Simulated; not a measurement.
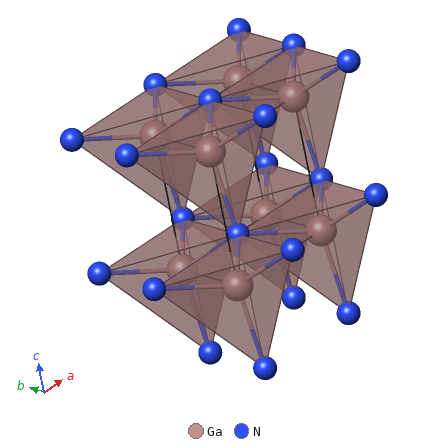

System: GaN, space group F-43m (No. 216). The picture shows the cell.

Input file:
```
crystal:
  lattice:
    - [0.0, 2.2535006075, 2.2535006075]
    - [2.2535006075, 0.0, 2.2535006075]
    - [2.2535006075, 2.2535006075, 0.0]
  atoms:
    - { symbol: Ga, position: [0.0, 0.0, 0.0] }
    - { symbol: "N", position: [0.25, 0.25, 0.25] }
hamiltonian:
  xc: pbe
  pseudopotentials: { kind: paw }
kpoints:
  mp_grid: { grid: [7, 7, 7] }
scf:
  occupations: { method: fixed }
output:
  forces: true
  stress: true
elastic:
  mode: relaxed_ion
  stencil: two_point
```

Command:
```bash
dft run input.yaml --threads 2 --pin off --max-ram 5632MiB --backend cpu --events-out ev --progress --plain --runs-dir out
```

Method: plane-wave DFT, no spin polarisation; elastic constants in Voigt order on the axes of the given cell. Level: PBE.

| setting | value |
| --- | --- |
| k mesh | 7×7×7 |
| occupations | fixed |
| potentials | built-in PAW |
| wave cutoff | 420 eV |
| density cutoff | 1680 eV |
| program settings | xc grid level 2, xc grid task forces |

Describe the result: the sound velocities against the direction of travel in the xy, xz and yz planes, from the elastic constants and the density.

Along x the longitudinal wave runs at 6.73 km/s and the transverse ones at 4.97 and 4.97 km/s, the same along y and z; along x + y they run at 7.75, 4.97 and 3.15 km/s (density 6.07 g/cm³). Over all directions E runs from 164 to 358 GPa, a ratio of 2.2. E is 164 GPa along x, y and z alike, and 358 GPa along the body diagonal x + y + z. The Hill averages are K = 194 GPa and G = 104 GPa; K/G = 1.86.

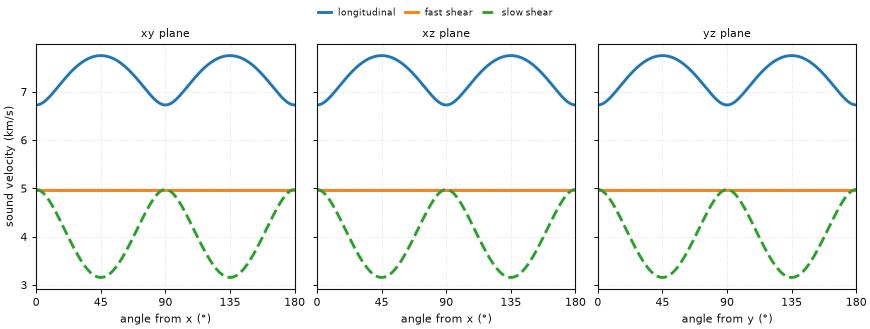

Note: cell stressed by over 3 GPa.

Run time: the PBE elastic-constant run behind this (2 atoms in its input) took 23 s of wall time on 2 threads of Intel Xeon at 2.5 GHz (Skylake/Cascade Lake), with a peak memory of 0.35 GiB. The host was shared, and the program was a development build.
